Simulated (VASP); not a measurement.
InP (slab)

```
CELL_PARAMETERS angstrom
5.86100 0.00000 0.00000
0.00000 4.14435 0.00000
0.00000 0.00000 22.43306
ATOMIC_POSITIONS crystal
In 0.50000 0.50000 0.22289
In 0.00000 0.00000 0.31526
In 0.50000 0.50000 0.40763
In 0.00000 0.00000 0.50000
In 0.50000 0.50000 0.59237
In 0.00000 0.00000 0.68474
In 0.50000 0.50000 0.77711
P 0.75000 0.00000 0.22289
P 0.25000 0.50000 0.31526
P 0.75000 0.00000 0.40763
P 0.25000 0.50000 0.50000
P 0.75000 0.00000 0.59237
P 0.25000 0.50000 0.68474
P 0.75000 0.00000 0.77711
```

Not relaxed (largest force 1.5 eV/Å).

The calculation used Kohn-Sham DFT of a periodic cell, PBEsol, VASP PAW PBE potentials, recommended in VASP 6.6.1.

In a PAW calculation such maps are meaningful between the atoms, not at the nuclei.

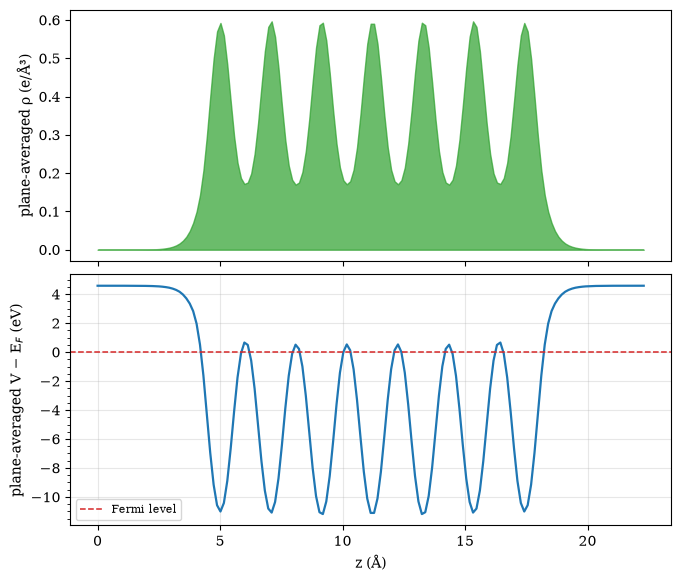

Figure 1. Plane average of the electrostatic potential (local pseudopotential plus Hartree) felt by an electron and of the valence pseudo-density across the slab.

Q: How far above the Fermi level of the calculation is the vacuum level?

A: 4.6 eV. The slab has a gap, so where the Fermi level lies in it, or at its edge, is a convention, and this isn't a work function in the metallic sense.

Q: What are the slab's thickness and the vacuum gap?

A: The outermost nuclei are 12.4 Å apart, in 7 atomic planes; the rest of the cell's height, 10.0 Å, is vacuum.

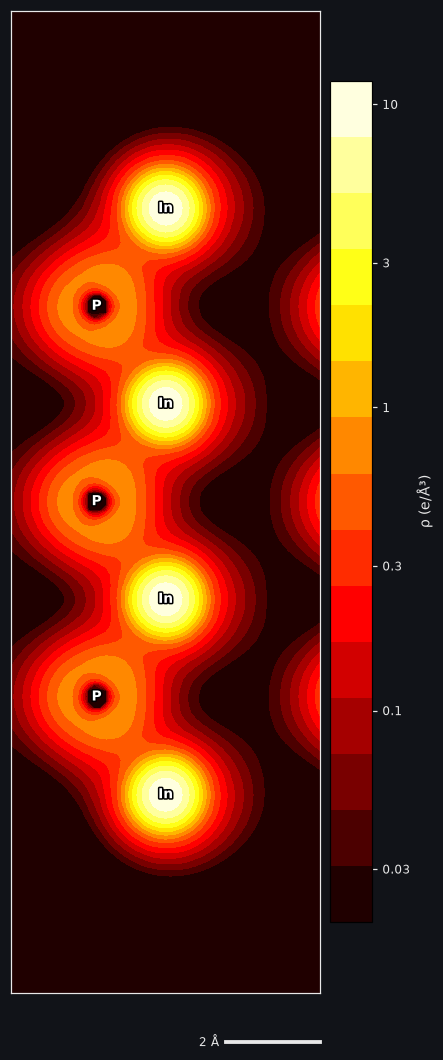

Figure 2. Valence electron density on the (010) plane of the calculation cell, a cut from vacuum to vacuum.

Q: Interpret the plot.

A: The section cuts through In and P sites. In–P (2.54 Å): ρ at the midpoint is about 0.45 e/Å³. The density dies away to nearly zero in the vacuum.

Cost: the VASP run behind this took 5.1 min of wall time on 8 MPI ranks of AMD EPYC 7R43 (Zen 3). The command was `mpirun -np 8 vasp_std > vasp.out`. The host was shared, so the time is rough.
